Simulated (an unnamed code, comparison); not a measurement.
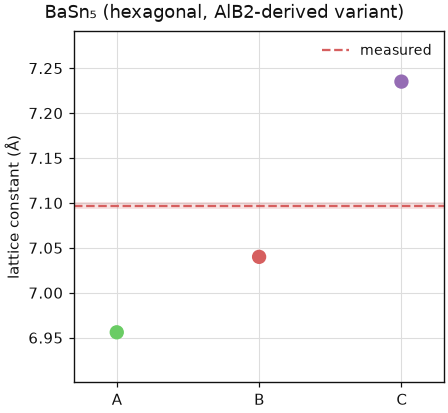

The plot gives the computed lattice constant c (P6/mmm, standard setting) by several levels of theory beside the measured value for BaSn₅ (hexagonal, AlB2-derived variant), space group P6/mmm (No. 191). The labels are replaced by letters. In alphabetical order the cases are: LDA; PBEsol; r2SCAN.

How it was computed, with the unnamed code: density functional and related methods for the ideal system with static nuclei, beside a published experiment.

| setting | value |
| --- | --- |
| measurement temperature | 300 K |

The measurement: powder x-ray diffraction with Si internal standard; ground flux-grown single crystals, protected from air.

Which letter stands for which level of theory?

Answer. A: LDA (6.956 Å); B: PBEsol (7.040 Å); C: r2SCAN (7.235 Å).

Caveats: about the measurement: room-temperature value; powder contains residual Sn flux; about the measurement and the calculation: same hexagonal axis in the same setting; measured at room temperature, computed for static nuclei.

Notes kept with the whole set of runs made for this paper; some concern runs or levels that aren't shown here:
- Cells, moduli and phonons were computed without spin-orbit coupling.
- Plain PBE (with or without D3, U or spin-orbit coupling) is not among the levels shown.

Timing: 8 of the runs behind this (unnamed code; inputs of 6 atoms) took 7.4 s to 18 min of wall time each (median 93 s), on 4 threads of various AMD EPYC, Arm Neoverse and Intel Xeon processors. Among them: r2SCAN single point, 7.4 s; LDA elastic-constant run, 18 min. The times give a sense of scale, and aren't a controlled comparison. The hosts were shared with other jobs. The unnamed code was a development build.
